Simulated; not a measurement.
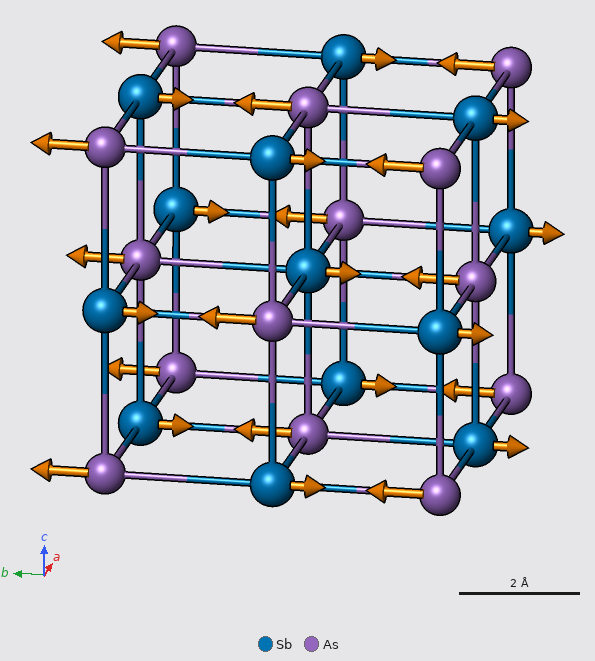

The lowest optical mode of a crystal of SbAs, space group Fm-3m (No. 225), at the zone centre. The orange arrows give the relative displacements of the atoms. Style: ball-and-stick. Shown: the conventional cell (4 times the calculation's cell), from a free direction. Lengths and directions refer to the drawn axes.

The calculation used DFT LDA, scalar-relativistic, plane waves, PAW.

The input:
```yaml
crystal:
  lattice:
    - [2.0249810413, 1.1691233493, 3.3063539016]
    - [-2.0249810413, 1.1691233493, 3.3063539016]
    - [0.0, -2.3382466986, 3.3063539016]
  atoms:
    - { symbol: Sb, position: [0.5, 0.5, 0.5] }
    - { symbol: As, position: [0.0, 0.0, 0.0] }
basis:
  ecutwfc: 420
kpoints:
  mp_grid: { grid: [12, 12, 12] }
hamiltonian:
  xc: lda
scf:
  occupations: { method: fermi_dirac, width: 0.15 }
output:
  eigenvalues: true
phonons:
  method: dfpt
  eigenvectors: true
```

Launched with:
```bash
dft run input.yaml --threads 1 --pin off --max-ram 3072MiB --backend cpu --events-out ev --progress --plain --runs-dir out
```

The frequencies depend somewhat on the k-mesh and the smearing.

Q: Is this crystal at a minimum with respect to the drawn distortion?

A: No. This is the T₁u mode (triply degenerate; one member of the set is drawn) at 3.65i THz, the only optical level, infrared-active by symmetry. The As sublattice moves against the Sb sublattice, along b; it stretches short As–Sb bonds (2.86 Å); the kinetic energy is shared as As 62 %, Sb 38 %. In this calculation the crystal has no gap, so free carriers would screen its infrared response. The frequency is imaginary, so the structure is unstable against this distortion. Freezing in the drawn pattern lowers the space group from Fm-3m to I4mm (No. 107).

Timing: a run of the LDA phonon calculation behind this took 3.6 min (wall time) on one thread of Arm Neoverse V1, with a peak memory of 1.5 GiB. The host was shared with other jobs. The program was a development build.
